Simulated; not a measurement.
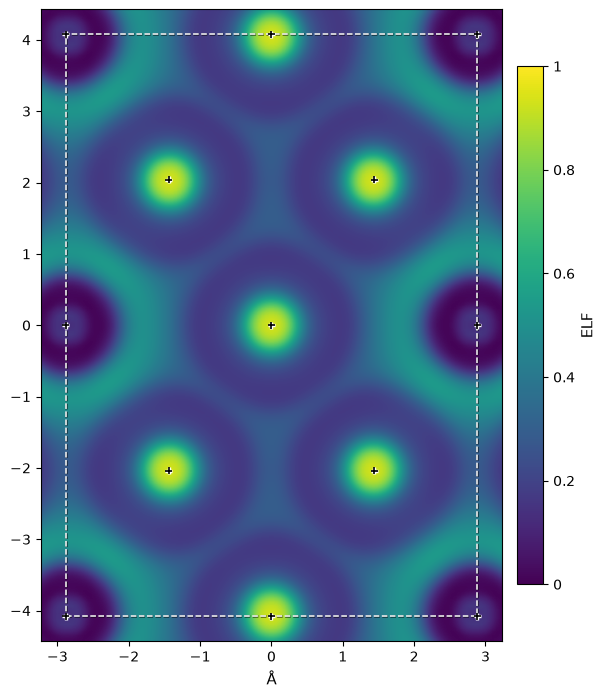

The electron localisation function on a plane through atoms (crosses mark nuclei in the plane).

These are results of DFT PBEsol, scalar-relativistic, plane waves, PAW, not measurements.

Candidates:
A. AlCu3, a = 5.77 Å, b = 5.77 Å, c = 5.77 Å, α = 90.00°, β = 90.00°, γ = 90.00°. Space group Fm-3m; a cell that goes back to a database of computed crystals (as listed there, or changed since), not necessarily the ambient phase; computed without spin polarisation.
B. WS2, a = 3.15 Å, b = 3.15 Å, c = 12.69 Å, α = 90.00°, β = 90.00°, γ = 120.00°. Space group P6₃/mmc.

Which system is this?

Candidate A: AlCu3 on the (101) plane of the conventional cell, which holds Al and Cu. Al–Cu (2.50 Å): the ELF is about 0.40 at the midpoint. Cu–Cu (2.50 Å): the ELF is about 0.25 at the midpoint; no shared electron pair shows on this line.

Time and hardware: of two timed runs behind this (PBEsol cell relaxation; inputs of 4 to 6 atoms), the shorter needed 26 s of wall time and the longer 35 s, on 1 to 4 threads of AMD EPYC 7571 or AMD EPYC 7R43 (Zen 3). The hosts were shared, so the times are rough. The program was a development build.
